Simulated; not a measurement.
## Geometry relaxation, with input and output: Mg (part 2 of 2)

Continued. System: Mg (2 atoms in the cell). Method: DFT PBE, scalar-relativistic, plane waves, PAW, spin-polarised; cutoff 420 eV, 1×1×21 k-mesh, Gaussian smearing of 0.05 eV, collinear spins. The structure derives from a Materials Project entry. It belongs to a series of runs on one base structure; here: strip chain of atoms.

Geometry of the input (Å; fractional positions):
```
11.6000  0.0000  0.0000
0.0000  9.3000  0.0000
0.0000  0.0000  3.0506
Mg 0.3884  0.5000  0.0000
Mg 0.6116  0.5000  0.5000
```

### What the program printed, continued
```
relax step   3: F+E_penalty+E_count = -3845.62374307 eV  Δ(F+E_penalty+E_count) = -1.017e-3 eV  max|allowed force component| = 4.691e-3 eV/Å  Δτ_max = 0.0165 Å  P = +0.023 GPa  Ω = 327.998 Å³  energy of the carried Pulay correction = +2.739e-6 eV  fix = [a, b, alpha, beta, gamma]  reactions: a +0.040, b +0.017 GPa  (7 SCF iters, dr2 threshold 2.00e-7 eV, accepted)
Initial wavefunctions: pseudopotential atomic-orbital guess (no wavefunctions were taken with the density)
iter 1 solved again at ethr=1.03e-6 eV; its pass at ethr=3.10e-3 eV (dr2=2.07e-4 eV) is discarded
SCF iter   1: F=—  HF=-3845.623731 eV  |F-HF|=—  |Δ(HF+E_count)|=         —  Δρ=5.63e-7 (↑5.07e-7 ↓5.63e-7)  dr2=2.07e-9  dr2_m=1.63e-11  M=0.365 μB ∫|m|=0.373 μB  β_m=0.30  ethr=1.03e-6  ⟨swp⟩=3.0  Hψ=2745  notcnv=0
eigensolver tolerance schedule: the retry pair's looser diagonalisation over-reported the residual by 99786.49 of it (diagonalisation noise at an unbounded share of the residual, at the tolerance the schedule requests for it); recorded, not acted on — ethr = c·dr2/N_el stays at c = 1.0e-1
preconditioner: auto → Resta (q_TF=auto, 1.712 Å⁻¹)  ε∞=1.8  [insulator: Δε(μ)=0.100 eV  Ē_g=4.486 eV  σ=0.050 eV  W_gap=0.58  n_scr=22 (ndim 8)  ℏωp=4.1 eV  f_vac=0.665  D(μ)=1.52/eV (n_scr^D=8)  ε∞_Penn≈1.8  vacuum switching on, ρ_ref=1.5e-3 e/Å³]
spin=Collinear: Resta preconditioning applied to the charge; magnetization (m = ρ↑ − ρ↓) channel mixes plain (no charge-response kernel on spin).
SCF iter   2: F=—  HF=-3845.623741 eV  |F-HF|=—  |Δ(HF+E_count)|=   9.85e-6  Δρ=2.44e-7 (↑2.10e-7 ↓2.44e-7)  dr2=4.69e-10  dr2_m=7.76e-12  M=0.365 μB ∫|m|=0.373 μB  β_m=0.26  ethr=1.04e-11  ⟨swp⟩=4.0  Hψ=768  notcnv=0
SCF iter   3: F=—  HF=-3845.623741 eV  |F-HF|=—  |Δ(HF+E_count)|=   3.93e-9  Δρ=1.89e-7 (↑1.65e-7 ↓1.89e-7)  dr2=2.17e-10  dr2_m=5.71e-12  M=0.365 μB ∫|m|=0.373 μB  β_m=0.63  ethr=2.35e-12  ⟨swp⟩=2.8  Hψ=395  notcnv=0
SCF iter   4: F=—  HF=-3845.623741 eV  |F-HF|=—  |Δ(HF+E_count)|=   1.24e-9  Δρ=5.67e-8 (↑5.03e-8 ↓5.67e-8)  dr2=1.46e-11  dr2_m=1.41e-12  M=0.365 μB ∫|m|=0.373 μB  β_m=0.81  ethr=1.09e-12  ⟨swp⟩=3.0  Hψ=430  notcnv=0
SCF iter   5: F=-3845.623741 eV  HF=-3845.623741 eV  |F-HF|=8.45e-9  |Δ(HF+E_count)|=   2.30e-9  Δρ=1.15e-8 (↑1.15e-8 ↓1.14e-8)  dr2=8.66e-13  dr2_m=1.06e-13  M=0.365 μB ∫|m|=0.373 μB  ethr=1.00e-12  ⟨swp⟩=11.5  Hψ=1843  notcnv=0
SCF 4 converged in 5 iterations: F = -3845.623741 eV  dr2 = 8.66e-13
relax step   4: F+E_penalty+E_count = -3845.62374101 eV  Δ(F+E_penalty+E_count) = +2.062e-6 eV  max|allowed force component| = 4.693e-3 eV/Å  Δτ_max = 0.0000 Å  P = +0.023 GPa  Ω = 327.998 Å³  fix = [a, b, alpha, beta, gamma]  reactions: a +0.040, b +0.017 GPa  stress off target by 1.15e-2 GPa on what of the cell is left free  SCF on the basis re-selected at this cell (its energy is not comparable with the rows above)  (5 SCF iters)
```

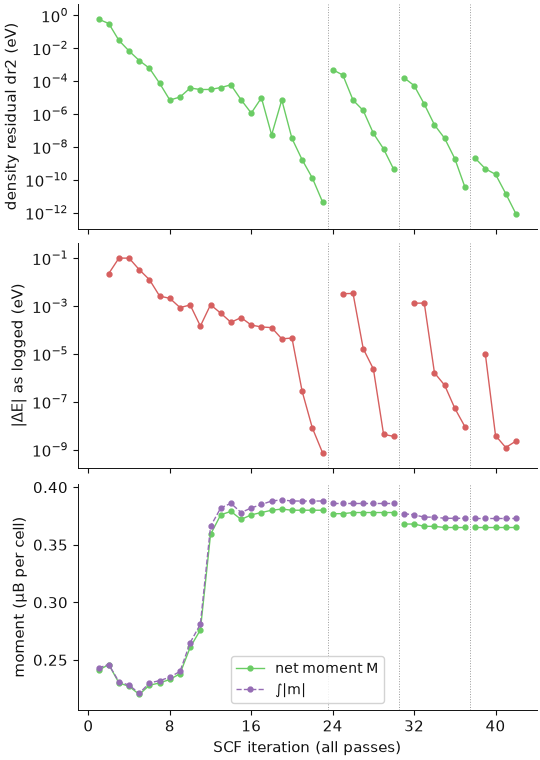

Convergence of the self-consistent field: density residual dr2, size of the energy change and magnetic moment against the SCF iteration. The dotted lines part the SCF passes of the relaxation: geometry steps, rejected trials and re-solves on a re-selected basis. The passes take 23, 7, 7 and 5 iterations. The net moment goes from 0.2 to 0.4 μB per cell.

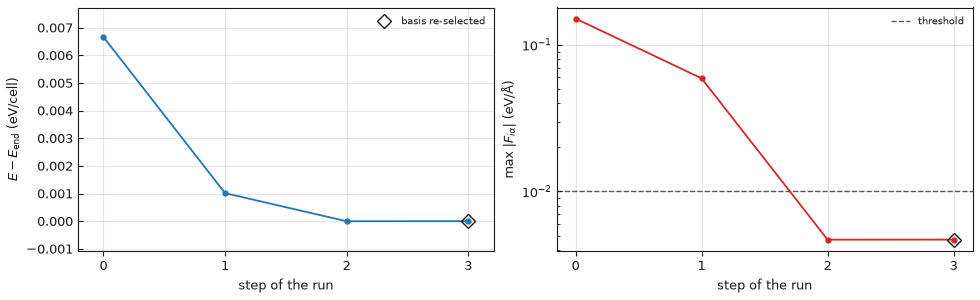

Progress of the relaxation, step by step (the first geometry is step 0 here and step 1 in the log).

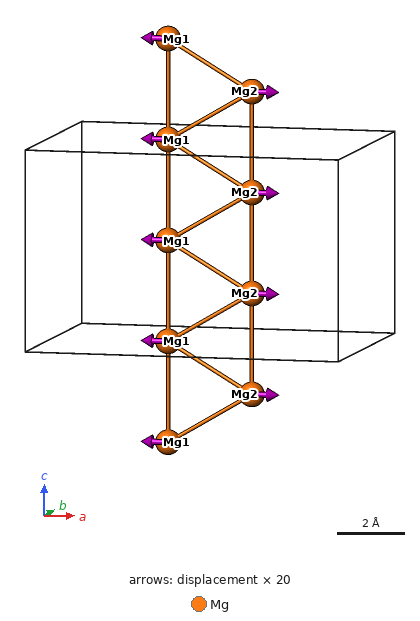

The starting structure with the displacements (without the part carried along by the change of the cell) as pink arrows, magnified 20 times (ball-and-stick view of the 2 repeat of the cell, with the vacuum cut short, with bonded neighbours outside it, seen slightly off an axis). The largest moves relative to the cell, 0.043 Å, are those of Mg1 and Mg2. Along the periodic axis the drawn cell goes c 6.101 → 6.081 Å (−0.3 %). Among the contacts that change: Mg1–Mg2 3.006 → 3.077 Å, Mg1–Mg1 3.051 → 3.040 Å. The energy falls by 6.7 meV per cell of the calculation in 2 geometry steps. Largest force component: 0.15 eV/Å at the start, 0.0047 eV/Å at the end. A last SCF at the same geometry on a re-selected plane-wave basis shifts the energy by +0.0 meV per cell of the calculation. (Atoms are counted from 1 in the order of the input.)

```
basis re-selected at this cell: Δ(F+E_penalty+E_count) = +2.062e-6 eV, ΔP = -0.000 GPa vs the last step (what re-selecting the basis moved, of the pressure what is left beyond the Pulay correction that the steps carried, after the strain that the cell walked since its last selection, with what the two solves' SCF thresholds leave and, on support functions, any second-order correction that the steps lacked; it is no measure of the basis error at this ecutwfc). This SCF's stress stands 1.15e-2 GPa from its target on what of the cell is left free (relax.cell.stress_tol is 3.00e-2 GPa) and its largest allowed force component is 4.69e-3 eV/Å (relax.f_tol is 1.00e-2 eV/Å): within both
WARN: The output density's exchange-correlation potential varies sharply where the density is thin. Do not read a vacuum level from v_tot or v_xc, or from such a field of the output density. On a cell that repeats whose density bears no net charge and no dipole along the vacuum's axis use v_es (v_loc + v_h of the components); under efield.dipole_correction with no amplitude use v_es + v_field, which holds any external_charges[].barrier, or the levels of the report's work_function block, which leave it out; under a non-zero efield.amplitude the vacuum is tilted and has no level; on a cell that repeats and bears such a dipole with no correction it is tilted too, and efield.dipole_correction with no amplitude gives each side of its ramp a level where efield: is served; in a cell that repeats whose density bears a net charge (total_charge, or a fill off its count) it is curved and has none; of a slab under crystal.periodic whose density bears no net charge use v_es, which has a level on each side, short of where the two are joined; of another it falls or rises all the way out and has none; of a slab beside external_charges read slab_vacuum_level instead, which it has where they leave it neutral. The grid or the basis barely resolves most such structure, and the values can differ between equally converged runs; as a rule a tighter scf.convergence.dr2_threshold does not remove it. Where the density itself ripples (under the LDA too) a higher basis.ecutwfc lessens it. The files hold the spikes' plane waves up to the density's cutoff. Files: v_tot_of_output_density and the like, and their columns of v_z.tsv (output.write_potential); v_xc_of_output_density and the like, and their columns of v_comp_z.tsv (output.write_potential_components). Measured: with its Gaussian average of σ = 0.25 Å subtracted twice, the exchange-correlation potential is over 0.1 eV at 14454 of the grid points where the equally averaged density (valence and model cores) is under 1e-3 e/Å³, and 3.57 eV at the most among them, at an averaged density of 5.1e-5 e/Å³. The input density's (outcome.potential() and, of a run that writes arrays, v_tot and v_xc) is over 0.1 eV, so measured, at 15816 points of its own thin density, 3.56 eV at the most. See output.write_potential in the manual, Limitations
SCF converged after 5 iterations
Magnetization: 0.3650 μB (10.1825 up, 9.8175 down)
Absolute magnetization: 0.3730 μB (∫|ρ↑−ρ↓|, with the PAW one-centre terms)
Spin contamination: 0.0009 ħ² per cell (⟨S²⟩ above its minimum at these occupations)
Per-site moments (μB) at R_I (Å): [(0.03832353722694916, 1.2541648021954321), (0.03832353722694931, 1.2541648021954321)]
Free energy (F): -3845.623741 eV
Harris-Foulkes:  -3845.623741 eV  (|F-HF|=8.45e-9)
Internal energy: -3845.621839 eV  (E = F + TS)
E sigma→0 (E₀):  -3845.622790 eV
Entropy (-TS):   -0.001902 eV (-0.951 meV/atom)
Fermi energy:    -1.741596 eV
--- Per-component energies (eV) ---
  E_band       = -869.799351
  E_kinetic    = 147.129844
  E_local      = -5921.134566  (includes V_loc(G=0)·N_el)
  E_nonlocal   = 192.931090
  E_hartree    = 2419.790686
  E_xc         = -53.968525
  E_vxc        = -69.458290  (∫ρ·V_xc dr)
  E_paw        = -586.144673  (= ΣΔE_a)
  E_vpaw       = -58.848759  (= ΣTr[D̂ρ^β])
  E_aug_tail   = -0.000006  (compensation charges beyond the density's cutoff)
  E_ewald      = -44.225690
  E_smearing   = -0.001902  (= −TS)
  E_closure    = -0.000000  (closes the sum)
  Σ components = -3845.623741   (vs F -3845.623741, Δ=0.00e0)
--- Forces (eV/Å), atoms counted from 1 ---
  atom   1  Mg    -0.00469271     0.00000000     0.00000000
  atom   2  Mg     0.00469271     0.00000000     0.00000000
  max |Σ_I F_I| component: 0.00e0 eV/Å
--- Stress (GPa, compression-positive) ---
        0.039615       0.000000       0.000000
        0.000000       0.016707       0.000000
        0.000000       0.000000       0.011525
  P = ⅓ Tr σ = 0.0226 GPa (0.226 kbar)
--- Band table (eV; the first three rows and the last of 22) ---
  k-point 0 ↑: bands = ["-78.3188", "-78.3173", "-45.1213", "-45.1191", "-45.1043", "-45.0864", "-45.0042", "-45.0000", "-6.3358", "-4.0518", "-2.0523", "-1.5476", "-0.1907", "0.5709", "1.4226"]
  k-point 1 ↑: bands = ["-78.3188", "-78.3172", "-45.1213", "-45.1191", "-45.1042", "-45.0865", "-45.0048", "-45.0006", "-6.2990", "-4.0153", "-2.0170", "-1.5127", "-0.1554", "0.6074", "1.4589"]
  k-point 2 ↑: bands = ["-78.3186", "-78.3171", "-45.1211", "-45.1190", "-45.1037", "-45.0866", "-45.0065", "-45.0024", "-6.1886", "-3.9060", "-1.9110", "-1.4082", "-0.0495", "0.7169", "1.5614"]
  k-point 10 ↓: bands = ["-78.3071", "-78.3069", "-45.0990", "-45.0988", "-45.0891", "-45.0878", "-45.0216", "-45.0213", "-2.6084", "-1.9297", "-0.1696", "0.4977", "1.8612", "2.0323", "2.5773"]
--- Relaxed structure (3 steps of the walk, 3 accepted, 1 SCFs on fresh bases) ---
  F+E_penalty+E_count = -3845.62374101 eV   max|allowed force component| = 4.693e-3 eV/Å   (the final SCF, on the basis selected at the relaxed cell)
  cell:  # Å, volume = 327.9983 Å³
    - [11.6, 0.0, 0.0]
    - [0.0, 9.3, 0.0]
    - [0.0, 0.0, 3.040399520473775]
  atoms:
    - { symbol: Mg, position: [0.3846675730269184, 0.5, 0.0] }
    - { symbol: Mg, position: [0.6153324269730817, 0.5, 0.5] }
--- Löwdin populations: 2 sites ---
  site symbol       q [e]    m [muB]
     0     Mg      9.6169     0.0242
     1     Mg      9.6169     0.0242
  spilling = 0.038311 (of n_electrons = 20.000000)
```

### File populations.tsv
```
# site	symbol	l	j	q_up	q_dn
# orbitals = lowdin
# n_electrons = 20.000000
# spilling = 0.038311
0	Mg	0_2S	-	0.999851	0.999828
0	Mg	0_3S	-	0.820684	0.796534
0	Mg	1_2P	-	2.999996	2.999995
1	Mg	0_2S	-	0.999851	0.999828
1	Mg	0_3S	-	0.820684	0.796534
1	Mg	1_2P	-	2.999996	2.999995
```

### Trajectory as extended XYZ (Å, eV, eV/Å), 4 frames, from step=1 to step=4
```
2
Lattice="11.6000 0.0000 0.0000 0.0000 9.3000 0.0000 0.0000 0.0000 3.0506" Properties=species:S:1:pos:R:3:forces:R:3 step=1 energy=-3845.61708 pressure_GPa=0.07
Mg    4.5049    4.6500    0.0000   -0.1512   0.0000   0.0000
Mg    7.0951    4.6500    1.5253    0.1512   0.0000   0.0000
2
Lattice="11.6000 0.0000 0.0000 0.0000 9.3000 0.0000 0.0000 0.0000 3.0430" Properties=species:S:1:pos:R:3:forces:R:3 step=2 energy=-3845.62273 pressure_GPa=0.04
Mg    4.4787    4.6500    0.0000   -0.0591   0.0000   0.0000
Mg    7.1213    4.6500    1.5215    0.0591   0.0000   0.0000
2
Lattice="11.6000 0.0000 0.0000 0.0000 9.3000 0.0000 0.0000 0.0000 3.0404" Properties=species:S:1:pos:R:3:forces:R:3 step=3 energy=-3845.62374 pressure_GPa=0.02
Mg    4.4621    4.6500    0.0000   -0.0047   0.0000   0.0000
Mg    7.1379    4.6500    1.5202    0.0047   0.0000   0.0000
2
Lattice="11.6000 0.0000 0.0000 0.0000 9.3000 0.0000 0.0000 0.0000 3.0404" Properties=species:S:1:pos:R:3:forces:R:3 step=4 energy=-3845.62374 pressure_GPa=0.02
Mg    4.4621    4.6500    0.0000   -0.0047   0.0000   0.0000
Mg    7.1379    4.6500    1.5202    0.0047   0.0000   0.0000
```

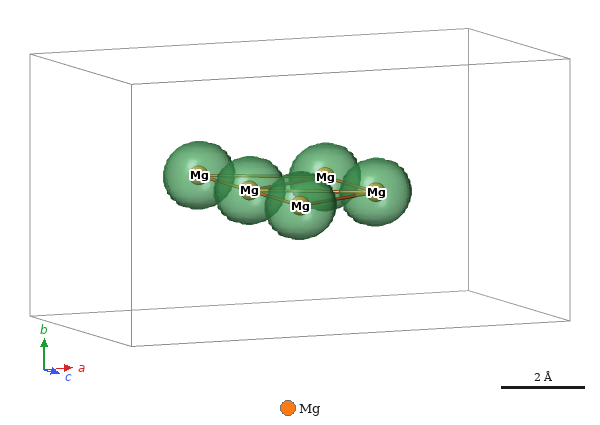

Isosurface of the valence charge density (pseudo) at 0.2 e/Å³ (green), seen from the side, at a tilt. Sticks mark near contacts. At this value the density breaks into separate islands; it holds about 80 % of the electrons treated as valence (semicore included). It is pinched off along the Mg–Mg (3.04 Å) contacts. On the grid the lowest density along these lines, outside the cores, is 0.14 e/Å³ (Mg–Mg, 3.04 Å). In a PAW calculation such maps are meaningful between the atoms, not at the nuclei.

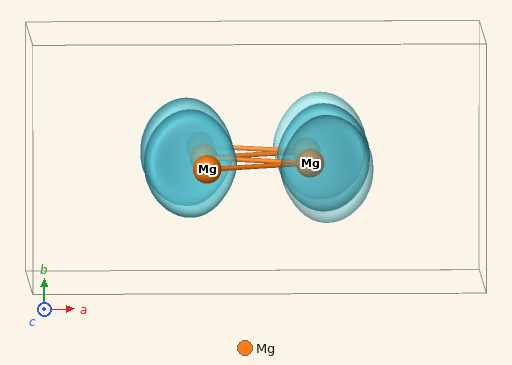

Isosurface of the ELF at 0.8 (cyan), seen from the side, at a tilt. Only the valence region is drawn (cores and ρ < 0.01 e/Å³ removed). Sticks mark near contacts. Counts are for one cell; the picture repeats the cell along the surface.  Values along some short contacts: Mg–Mg (3.04 Å): the ELF peaks at about 0.90 between the atoms (localised, shared-pair bonding).

The PBE cell relaxation behind this (2 atoms in its input) took 40 s of wall time on 2 threads of Intel Xeon Platinum 8259CL (Skylake/Cascade Lake), with a peak memory of 0.63 GiB. Command: `dft run input.yaml --threads 2 --pin off --max-ram 5120MiB --backend cpu --events-out ev --progress --plain --runs-dir out`. The host was shared with other jobs. The program was a development build.
